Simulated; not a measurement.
**Ta2N: density, localisation and related maps**

```cif
data_structure
_symmetry_space_group_name_H-M 'P 1'
_symmetry_Int_Tables_number 1
_cell_length_a 2.9899
_cell_length_b 2.9899
_cell_length_c 15.4877
_cell_angle_alpha 90.000
_cell_angle_beta 90.000
_cell_angle_gamma 120.000
_cell_volume 119.90
loop_
_atom_site_label
_atom_site_type_symbol
_atom_site_fract_x
_atom_site_fract_y
_atom_site_fract_z
_atom_site_occupancy
Ta1 Ta 0.00000 0.00000 0.24631 1
Ta2 Ta 0.66667 0.33333 0.57965 1
Ta3 Ta 0.33333 0.66667 0.91298 1
Ta4 Ta 0.66667 0.33333 0.08702 1
Ta5 Ta 0.33333 0.66667 0.42035 1
Ta6 Ta 0.00000 0.00000 0.75369 1
N1 N 0.00000 0.00000 0.00000 1
N2 N 0.66667 0.33333 0.33333 1
N3 N 0.33333 0.66667 0.66667 1
```

Space group R-3m; computed without spin polarisation.

Level of theory: DFT r2SCAN, scalar-relativistic, plane waves, PAW.

In a PAW calculation such maps are meaningful between the atoms, not at the nuclei.

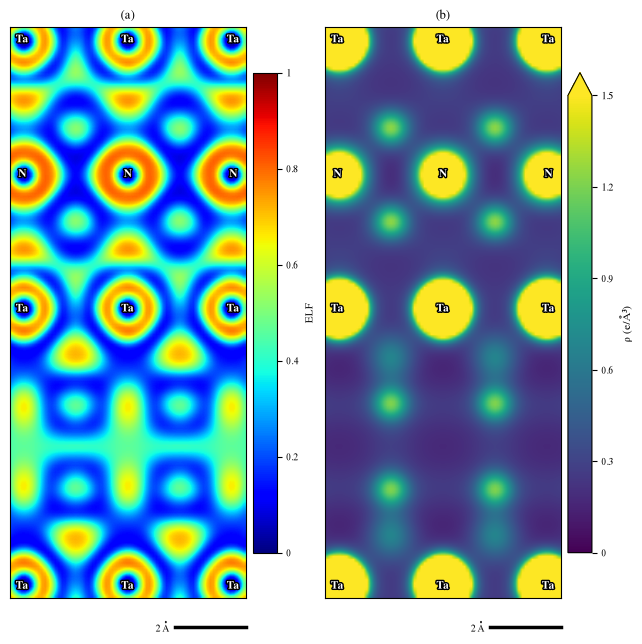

Figure 1. (a) ELF; (b) valence charge density (pseudo) on the (100) plane of the conventional cell.

**What does the map show?**

- The plane passes through Ta and N nuclei.
- Atoms just off the plane (Ta, 0.9 Å away and N, 0.9 Å away) can leave unmarked features too.
- Ta–Ta (2.99 Å): ρ at the midpoint is about 0.26 e/Å³; the ELF is about 0.25 at the midpoint: no shared electron pair shows on this line.
- Between the atoms the lowest density in this plane is 0.16 e/Å³.
- The ELF has a maximum of about 0.75 in the space between the atoms, on no atom or two-centre bond.
- The features right at Ta lie inside the PAW spheres, where the map follows smoothed inner orbitals and isn't to be read closely.

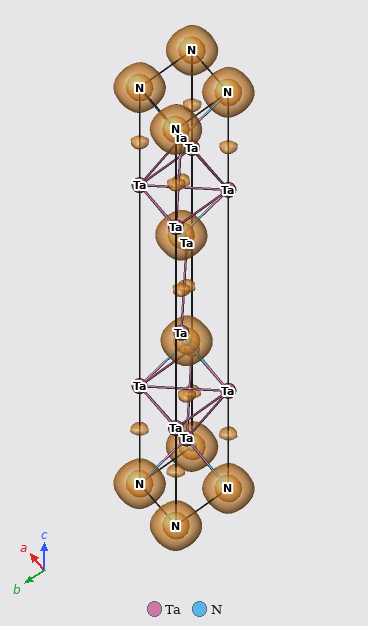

Figure 2. Isosurface of the ELF at 0.7 (orange), seen at an oblique angle. Only the valence region is drawn (cores and ρ < 0.01 e/Å³ removed). Sticks mark near contacts.

**What do the ELF domains correspond to?**

At this value the surface marks out three regions wrapped around N (the valence shell of each) and six pockets between the atoms, centred on no nucleus (multi-centre or interstitial), counted in one cell of 9 atoms. Regions shared between cells count once.


Ta–N (2.19 Å): the ELF peaks at about 0.80 in the valence shell of N, 0.7 Å from its nucleus, and is about 0.20 at the midpoint; no localised pair shows between them.

**Metal or insulator at this level of theory?**

It has no gap at the Fermi level in this calculation; for some compounds with open d or f shells that is a failure of the functional, or of the magnetic order tried, and not a property.

The r2SCAN cell relaxation behind this (3 atoms in its input) took 4.3 min (wall time) on one thread of Arm Neoverse V1, with a peak memory of 0.84 GiB. The command was `dft run input.yaml --threads 1 --pin off --max-ram 2560MiB --backend cpu --events-out ev --progress --plain --runs-dir out`. The host was shared, and the program was a development build.
